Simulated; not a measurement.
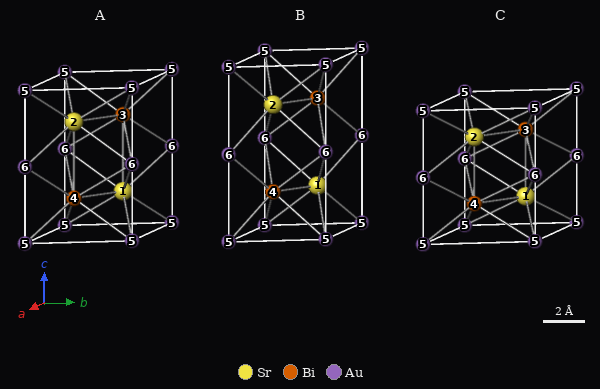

3 geometries from one relaxation of solid SrBiAu (set up in P6_3/mmc) (coarse preliminary run), in shuffled order. Style: ball-and-stick. Shown: the cell of the calculation, slightly off an axis.

Theory: DFT PBE, scalar-relativistic, plane waves, PAW. Set-up: plane-wave cutoff 420 eV; k-point mesh 6 × 6 × 4; occupations gaussian; smearing width 0.1 eV; no spin polarisation; cell and atoms relaxed; force threshold 0.05 eV/Å; at most 80 steps.

**Order the frames from highest to lowest energy.**

B, A, C. They are steps 0, 3, 10, at +3.803 eV per cell of the calculation, +0.653 eV per cell of the calculation relative to the last. The atoms keep their places relative to the cell (all moves are under 0.005 Å). Cell: a = b 4.795 → 5.526 Å (+15.2 %), c 8.677 → 6.637 Å (−23.5 %). Volume +1.6 %. Some distances before and after: Sr1–Bi3 4.338 → 3.318 Å, Sr1–Bi4 2.768 → 3.190 Å, Sr1–Au5 3.517 → 3.596 Å, Bi3–Au5 3.517 → 3.596 Å. New near contacts form: Sr1–Bi3 (4.34 → 3.32 Å), Sr2–Bi4 (4.34 → 3.32 Å). Bond angles that change, for instance: Sr1–Au5–Sr2 94.1° → 79.6°, Sr1–Au5–Sr1 85.9° → 100.4°. The space group stays P6_3/mmc (No. 194). After 8 accepted moves (10 points after the start) the energy has fallen by 3.803 eV per cell of the calculation. All forces vanish by symmetry, so only the cell relaxes. Pressure: 10.13 GPa at the start and 0.07 GPa at the end. The SCF was repeated twice at an unchanged geometry on a basis and grid sized afresh for the cell, which shifted the energy by 31.9 meV per cell of the calculation at most.

Cost: the PBE cell relaxation behind this (6 atoms in its input) took 2.2 min on one thread of Arm Neoverse V1. Launch command: `dft run input.yaml --threads 1 --pin off --max-ram 2560MiB --backend cpu --events-out ev --progress --plain --runs-dir out`. The host was shared, and the program was a development build.
